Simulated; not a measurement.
The calculation's input:

```
crystal:
  lattice:
    - [0.0, 2.2230441631, 2.2230441631]
    - [2.2230441631, 0.0, 2.2230441631]
    - [2.2230441631, 2.2230441631, 0.0]
  atoms:
    - { symbol: Ga, position: [0.0, 0.0, 0.0] }
    - { symbol: "N", position: [0.25, 0.25, 0.25] }
hamiltonian:
  xc: { exchange: b88, correlation: pbe }
  pseudopotentials: { kind: paw }
kpoints:
  mp_grid: { grid: [10, 10, 10] }
scf:
  occupations: { method: fermi_dirac, width: 0.05 }
output:
  forces: true
  stress: true
  eigenvalues: true
  write_density: true
  write_potential: true
  elf: true
  volumetric_format: npy
```

Run with:

```sh
dft run input.yaml --threads 2 --pin off --max-ram 5120MiB --backend cpu --events-out ev --progress --plain --runs-dir out
```

Below, planes, directions and counts refer to the conventional cell (a = 4.45 Å, b = 4.45 Å, c = 4.45 Å, α = 90.00°, β = 90.00°, γ = 90.00°).

Space group F-43m; a structure from a database of computed crystals, not necessarily the ambient phase; computed pressure about 13 GPa in this cell.

All numbers below come from Kohn-Sham DFT of a periodic cell, BPBE, built-in PAW.

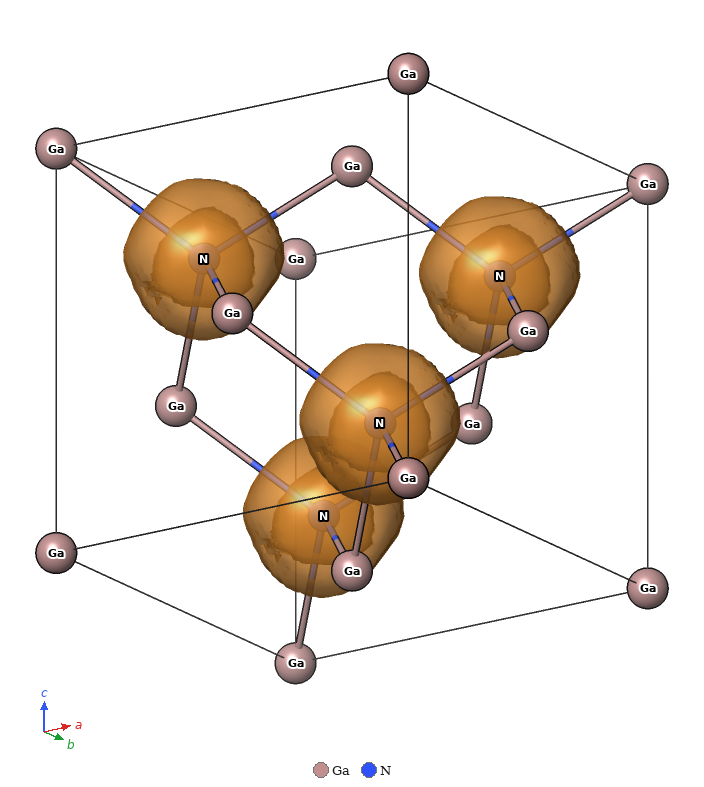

GaN. Isosurface of the ELF at 0.75 (orange), seen at an oblique angle. Core shells and regions of very low density are left out. Sticks mark near contacts.

Core electrons are frozen (PAW), and the valence fields are smoothed inside the atomic spheres.

Q: What do the ELF domains correspond to?

A: At this value the surface marks out four regions wrapped around N (the valence shell of each), counted in one cell of 8 atoms. Regions shared between cells count once. Along the contacts the grid gives the following. Ga–N (1.93 Å): the ELF peaks at about 0.85 in the valence shell of N, 0.6 Å from its nucleus, and is about 0.50 at the midpoint.

Q: Does the calculation give a band gap?

A: It is gapped, with a Kohn–Sham gap of 2.0 eV on the k-point mesh, an upper bound to the gap of this method.

Cost: the BPBE single point behind this (2 atoms in its input) took 0.94 s of wall time on 2 threads of Intel Xeon Platinum 8375C (Ice Lake), with a peak memory of 0.36 GiB. The host was shared, and the program was a development build.
